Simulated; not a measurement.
Consider NbRh3 (interface cell).

Input file:

```
crystal:
  lattice:
    - [3.8916031254, 0.0, 0.0]
    - [0.0, 5.5035579194, 0.0]
    - [0.0, 0.0, 11.0071158387]
  atoms:
    - { symbol: Nb, position: [0.0, 0.0, 0.0] }
    - { symbol: Nb, position: [0.0, 0.5, 0.25] }
    - { symbol: Rh, position: [0.5, 0.25, 0.125] }
    - { symbol: Rh, position: [0.5, 0.75, 0.375] }
    - { symbol: Rh, position: [0.5, 0.75, 0.125] }
    - { symbol: Rh, position: [0.5, 0.25, 0.375] }
    - { symbol: Rh, position: [0.0, 0.5, 0.0] }
    - { symbol: Rh, position: [0.0, 0.0, 0.25] }
    - { symbol: Rh, position: [0.0, 1.0, 0.5] }
    - { symbol: Rh, position: [0.0, 0.5, 0.75] }
    - { symbol: Rh, position: [0.5, 0.25, 0.625] }
    - { symbol: Rh, position: [0.5, 0.75, 0.875] }
    - { symbol: Nb, position: [0.5, 0.75, 0.625] }
    - { symbol: Nb, position: [0.5, 0.25, 0.875] }
    - { symbol: Rh, position: [0.0, 0.5, 0.5] }
    - { symbol: Rh, position: [0.0, 0.0, 0.75] }
basis:
  ecutwfc: 420
kpoints:
  mp_grid: { grid: [10, 6, 3] }
hamiltonian:
  xc: pbe
scf:
  occupations: { method: gaussian, width: 0.1 }
output:
  forces: true
  stress: true
  eigenvalues: true
  populations: true
  write_density: true
  write_potential: true
  elf: true
  volumetric_format: npy
relax:
  adjacent_minimum: "off"
  f_tol: 0.02
  max_steps: 45
  cell: { fix: [a, b, alpha, beta, gamma], stress_tol: 0.1 }
```

Launched as:

```sh
dft run input.yaml --threads 4 --pin off --max-ram 9216MiB --backend cpu --events-out ev --progress --plain --runs-dir out
```

The fields are those of the relaxed geometry.

Computed without spin polarisation.

Method: DFT PBE, scalar-relativistic, plane waves, PAW.

Question: Predict the valence pseudo-density and electron localisation function between the atoms.

Answer: Nb–Rh (2.67 Å): ρ at the midpoint is about 0.4 e/Å³; the ELF is about 0.30 at the midpoint: no shared electron pair shows on this line.
Rh–Rh (2.74 Å): the density is about 0.34 e/Å³ at the midpoint; the ELF is about 0.25 at the midpoint (no localised pair shows between them).
Nb–Rh (2.73 Å): the density is about 0.35 e/Å³ at the midpoint; the ELF is about 0.25 at the midpoint; no localised pair shows between them.
Nb–Rh (2.77 Å): the density is about 0.32 e/Å³ at the midpoint; the ELF is about 0.25 at the midpoint (no localised pair shows between them).

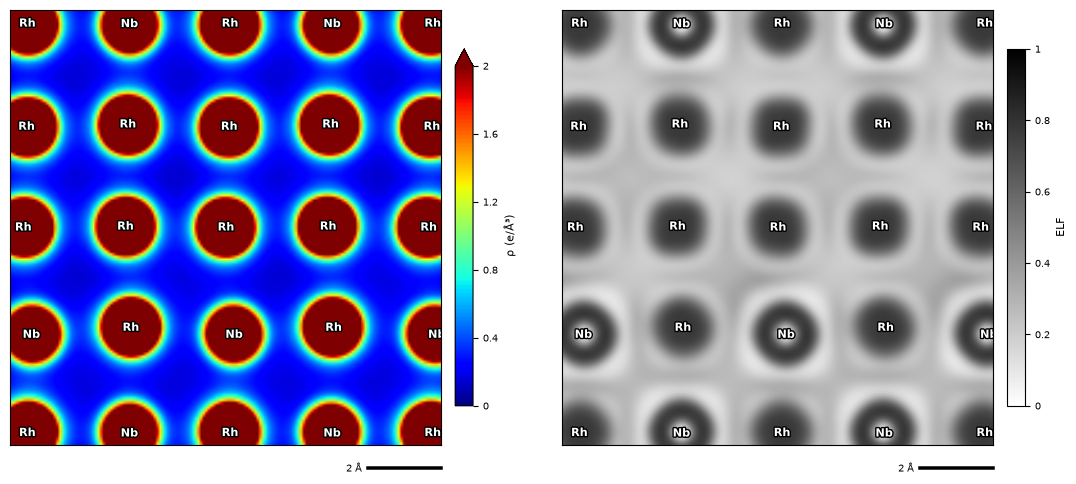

Computed valence pseudo-density and electron localisation function on the (100) plane of the calculation cell, in this order. 

The density is the valence pseudo-density of a PAW calculation; it isn't the true density close to the nuclei.

Timing: the PBE cell relaxation behind this (16 atoms in its input) took 4.4 min of wall time on 4 threads of AMD EPYC 7R43 (Zen 3), with a peak memory of 2.1 GiB. The host was shared, and the program was a development build.
